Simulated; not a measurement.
```xyz
12
Lattice="4.7892 0.0000 0.0000 0.0000 5.8242 0.0000 0.0000 0.0000 5.3056" Properties=species:S:1:pos:R:3 pbc="T T T"
Sn    2.3946    3.8741    3.9792
Sn    0.0000    4.8622    1.3264
Sn    2.3946    1.9501    1.3264
Sn    0.0000    0.9620    3.9792
O     3.4968    3.5357    0.4147
O     1.1022    5.2006    4.8908
O     3.6870    5.2006    3.0675
O     1.2924    3.5357    2.2381
O     3.4968    2.2885    3.0675
O     1.1022    0.6236    2.2381
O     3.6870    0.6236    0.4147
O     1.2924    2.2885    4.8908
```

Space group Pbcn; a cell that goes back to a database of computed crystals (as listed there, or changed since), not necessarily the ambient phase.

All numbers below come from DFT PBE, scalar-relativistic, plane waves, PAW.

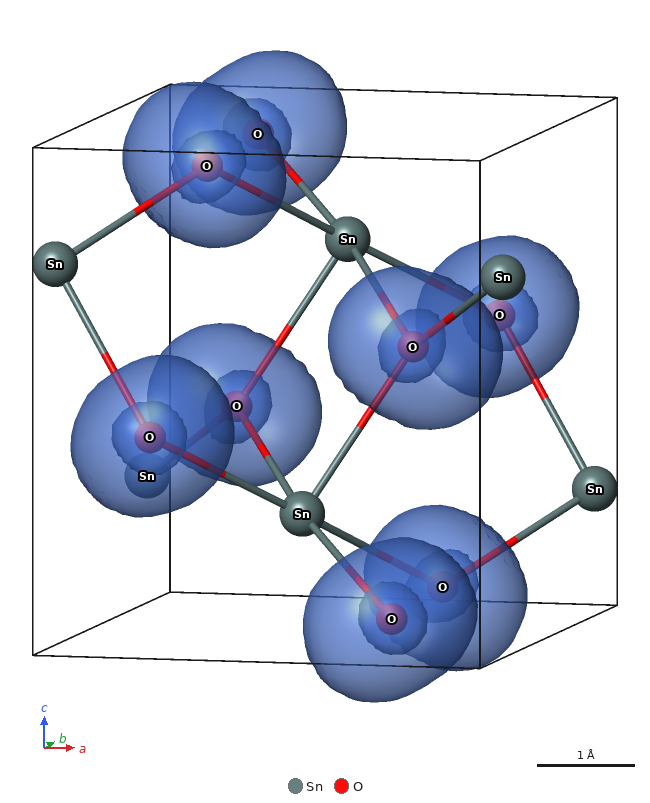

SnO₂. Isosurface of the ELF at 0.7 (blue), seen slightly off an axis. Only the valence region is drawn (cores and ρ < 0.01 e/Å³ removed). Sticks mark near contacts.

In a PAW calculation such maps are meaningful between the atoms, not at the nuclei.

**Identify the bonds, lone pairs and shells in this picture.**

At this value the surface marks out eight regions wrapped around O (the valence shell of each), counted in one cell of 12 atoms. Regions shared between cells count once.

Values along some short contacts:
Sn–O (2.06 Å): the ELF peaks at about 0.80 in the valence shell of O, 0.6 Å from its nucleus, and is about 0.25 at the midpoint; no shared electron pair shows on this line. Sn–O (2.14 Å): the ELF peaks at about 0.85 in the valence shell of O, 0.6 Å from its nucleus, and is about 0.25 at the midpoint: no localised pair shows between them.

**Does the calculation make it a metal, or give it a gap?**

It is gapped, with a Kohn–Sham gap of 1.00 eV on the k-point mesh, an upper bound to the gap of this method.

Time and hardware: a run of the PBE cell relaxation behind this (12 atoms in its input) needed 2.9 min of wall time on 2 threads of Intel Xeon at 2.7 GHz, with a peak memory of 0.77 GiB. The command was `dft run input.yaml --threads 2 --pin off --max-ram 5120MiB --backend cpu --events-out ev --progress --plain --runs-dir out`. The host was shared, and the program was a development build.
